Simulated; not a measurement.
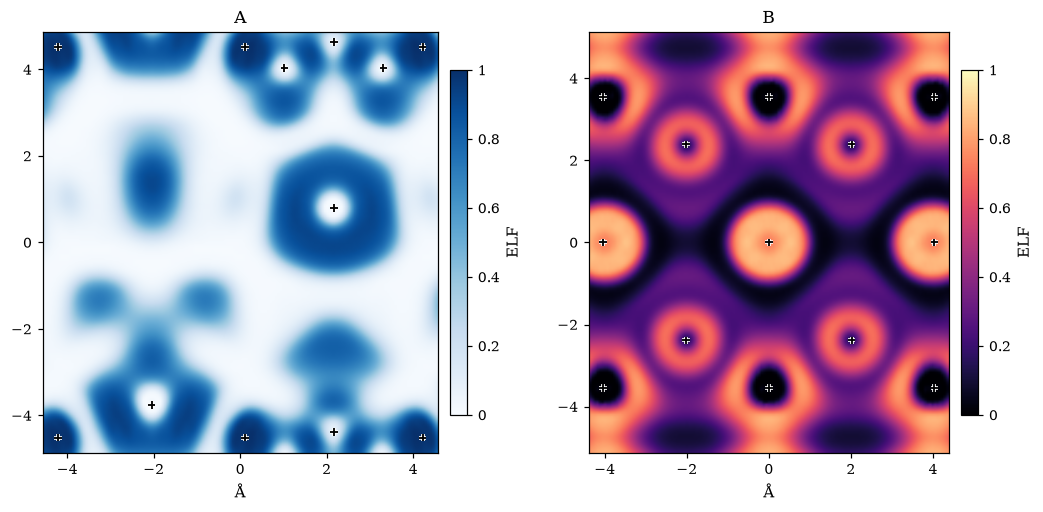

The ELF of 2 systems, each on a plane through atoms (crosses mark nuclei in the plane).

These are results of an electronic-structure code, DFT PBE+D3(BJ), scalar-relativistic, plane waves, PAW, not measurements.

System 1: CaP2Ru2, the (100) plane of the conventional cell. Space group I4/mmm; a cell that goes back to a database of computed crystals (as listed there, or changed since), not necessarily the ambient phase; computed without spin polarisation.

```yaml
crystal:
  lattice:
    - [4.03512, 0.00000, 0.00000]
    - [0.00000, 4.03512, 0.00000]
    - [0.00000, 0.00000, 9.55078]
  atoms:
    - { symbol: Ca, position: [0.00000, 0.00000, 0.00000] }
    - { symbol: Ca, position: [0.50000, 0.50000, 0.50000] }
    - { symbol: P, position: [0.00000, 0.00000, 0.62887] }
    - { symbol: P, position: [0.50000, 0.50000, 0.12887] }
    - { symbol: P, position: [0.00000, 0.00000, 0.37113] }
    - { symbol: P, position: [0.50000, 0.50000, 0.87113] }
    - { symbol: Ru, position: [0.00000, 0.50000, 0.25000] }
    - { symbol: Ru, position: [0.50000, 0.00000, 0.75000] }
    - { symbol: Ru, position: [0.50000, 0.00000, 0.25000] }
    - { symbol: Ru, position: [0.00000, 0.50000, 0.75000] }
```

System 2: H4CSN2, the (101) plane of the conventional cell. Space group Pnma; changed on purpose from its base cell (volume × 0.94, shape and atoms relaxed).

Question: Which map belongs to which system?

Answer: Panel A is system 2, H4CSN2: the plane holds H, C, S and N. N–H (1.03 Å): the ELF climbs to about 1 towards the hydrogen, as it does in any bond to H (an ordinary covalent bond to hydrogen). Panel B is system 1, CaP2Ru2: the plane holds Ca, P and Ru. P–Ru (2.33 Å): the ELF peaks at about 0.75 in the valence shell of P, 0.8 Å from its nucleus, and is about 0.40 at the midpoint.

Wall times: PBE+D3(BJ) fixed-volume relaxation (32 atoms), 86 s on 8 threads; PBE+D3(BJ) cell relaxation (5 atoms), 98 s on 2 threads. They ran on Arm Neoverse V1. Launch command of the longer: `dft run input.yaml --threads 2 --pin off --max-ram 5120MiB --backend cpu --events-out ev --progress --plain --runs-dir out`. The times give a sense of scale, and aren't a controlled comparison. The hosts were shared, so the times are rough. The program was a development build.
